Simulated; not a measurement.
Here is a crystal structure:

```
CELL_PARAMETERS angstrom
4.05693 0.00000 0.00000
0.00000 4.05693 0.00000
0.00000 0.00000 4.11779
ATOMIC_POSITIONS crystal
Rb 0.00000 0.00000 0.00000
Mg 0.50000 0.50000 0.50000
F 0.00000 0.50000 0.50000
F 0.50000 0.00000 0.50000
F 0.50000 0.50000 0.00000
```

**Interpret the file: composition, symmetry and coordination.**

The solid is RbMgF₃. Strictly the space group is P4/mmm (No. 123, within 0.01 Å). It is a distorted form of a primitive cubic structure, space group Pm-3m (No. 221) within 0.25 Å: cubic perovskite. Atoms per cell: 5 (1 Rb, 1 Mg, 3 F). The coordination shell of Rb holds twelve F in a cuboctahedral arrangement at 2.87 to 2.89 Å. The neighbours of Mg are six F in an octahedral arrangement at 2.03 to 2.06 Å. About every F there are four Rb and two Mg in a distorted octahedral arrangement (2.87 to 2.89 Å to Rb, 2.03 to 2.06 Å to Mg). The bonds build a three-dimensional framework.

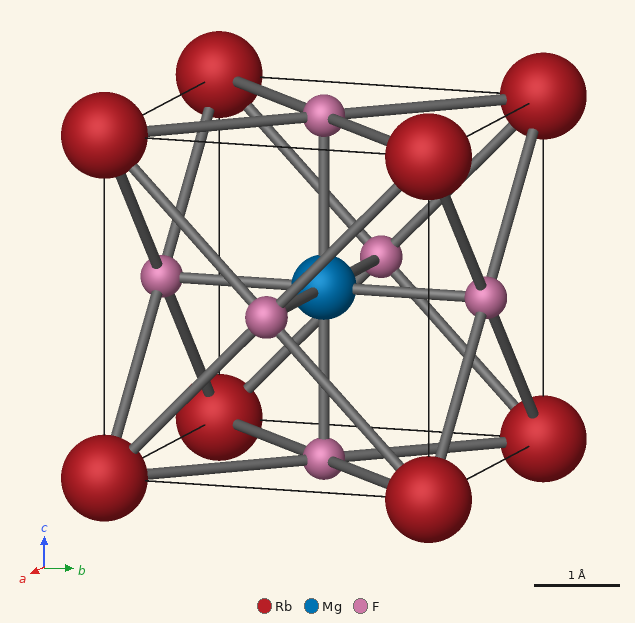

Structure drawing (ball-and-stick), viewed slightly off an axis. Thin lines show the unit cell, with boundary atoms drawn in all their periodic places. Colours: rubidium red, magnesium blue, fluorine pink.

Starting structure: a structure listed in the Materials Project. The cell was then strained or its atoms displaced on purpose. It went into a calculation with the program.

Timing: the PBE single point behind this (5 atoms in its input) took 3.3 s on one thread (processor not recorded). The program was a development build.
